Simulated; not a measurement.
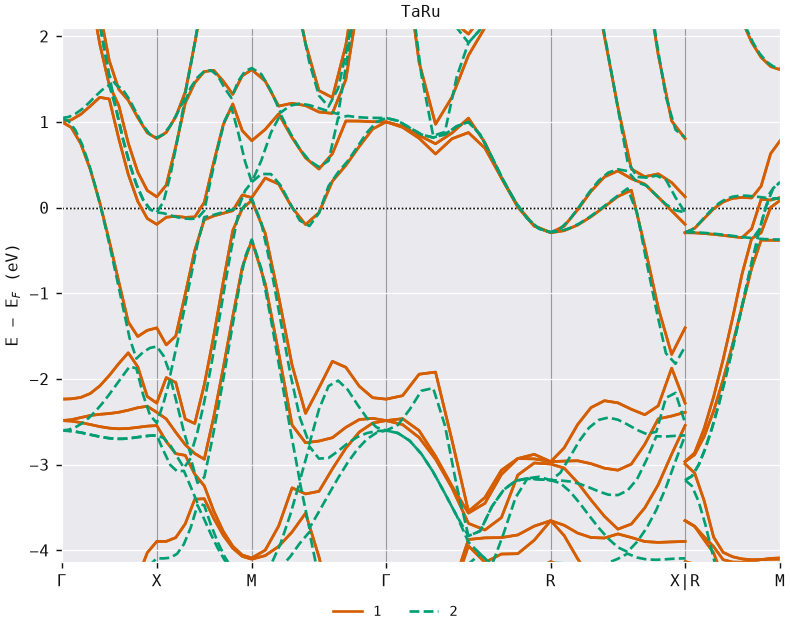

Band structures of TaRu, space group Pm-3m, 2 atoms in the cell, by two methods on the same cell. Each is counted from its own Fermi level.

### Which curve is which? The methods: r2SCAN, PBE+SOC.

1 is PBE+SOC; 2 is r2SCAN. PBE+SOC gives a metal and r2SCAN gives a metal. Spin-orbit coupling splits levels that are degenerate without it.

Settings. PBE+SOC: DFT PBE, spin-orbit coupling, plane waves, PAW, 14×14×14 k mesh, 420 eV cutoff, Gaussian smearing of 0.1 eV. r2SCAN: DFT r2SCAN, scalar-relativistic, plane waves, PAW, no spin polarisation, 14×14×14 k mesh, 500 eV cutoff.

Timing: of two timed runs behind this (inputs of 2 atoms), the shorter took 41 s of wall time and the longer 43 s, on one thread (processor not recorded). The program was a development build.
